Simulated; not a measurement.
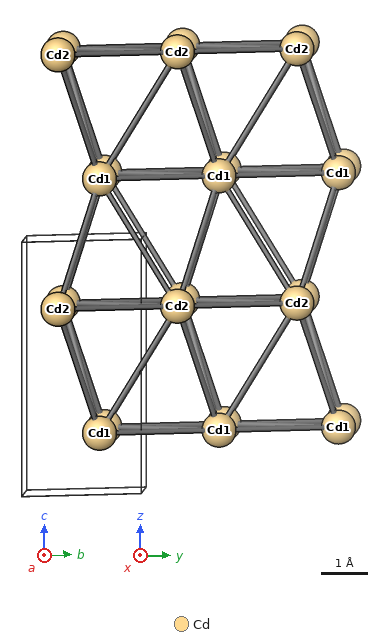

Solid Cd (P6_3/mmc): Cd1 (one in each cell of 2 atoms) is moved over the plane of the Cartesian directions y and z, all else fixed. The picture shows the reference cell. Style: ball-and-stick. Shown: the cell of the calculation, repeated 2 × 3 × 2 with one cell outlined, nearly along the normal of the scanned plane.

All numbers below come from an electronic-structure code, DFT PBE, scalar-relativistic, plane waves, PAW. Set-up: plane-wave cutoff 420 eV; k-point mesh 18 × 18 × 8; occupations gaussian; smearing width 0.15 eV; no spin polarisation. Energies (free energies at the smearing named) are counted from the cell as listed in its source, which wasn't relaxed.

```
CELL_PARAMETERS angstrom
2.97887 0.00000 0.00000
-1.48944 2.57978 0.00000
0.00000 0.00000 5.61765
ATOMIC_POSITIONS crystal
Cd 0.33333 0.66667 0.25000
Cd 0.66667 0.33333 0.75000
```

### Predict the energy profile on a grid with rows −0.60, −0.30, 0.00, 0.30, 0.60 and columns −0.60, −0.30, 0.00, 0.30, 0.60 (displacement along y (Å); displacement along z (Å)).

Rows: displacement along y (Å); columns: displacement along z (Å); values in meV/cell.

```
       −0.60  −0.30  0.00  0.30  0.60
−0.60    594    141    25   141   594
−0.30    527    116     9   116   527
 0.00    485    101     0   101   485
 0.30    552    126    15   126   552
 0.60    783    209    66   209   783
```

In pairs of (displacement along y (Å); displacement along z (Å)): the lowest computed point lies at (0.00, 0.00) (0 meV/cell), the highest at (0.60, −0.60), (0.60, 0.60) (783 meV/cell).  Over the ranges scanned the energy rises more along the second axis, the displacement along z.

As a map, interpolated between the computed points (dots):

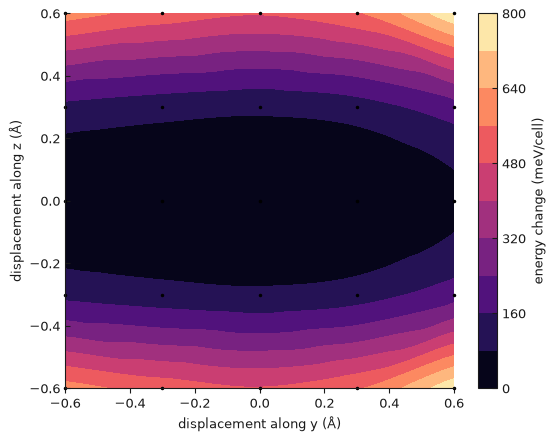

Cost: 15 of the runs behind this (PBE single point; inputs of 2 atoms) needed 8.3 to 30 s of wall time each (median 21 s), on one thread of Arm Neoverse V2. Launch command: `dft run input.yaml --threads 1 --pin off --max-ram 2560MiB --backend cpu --events-out ev --progress --plain --runs-dir out`. The hosts were shared, so the times are rough. The program was a development build.
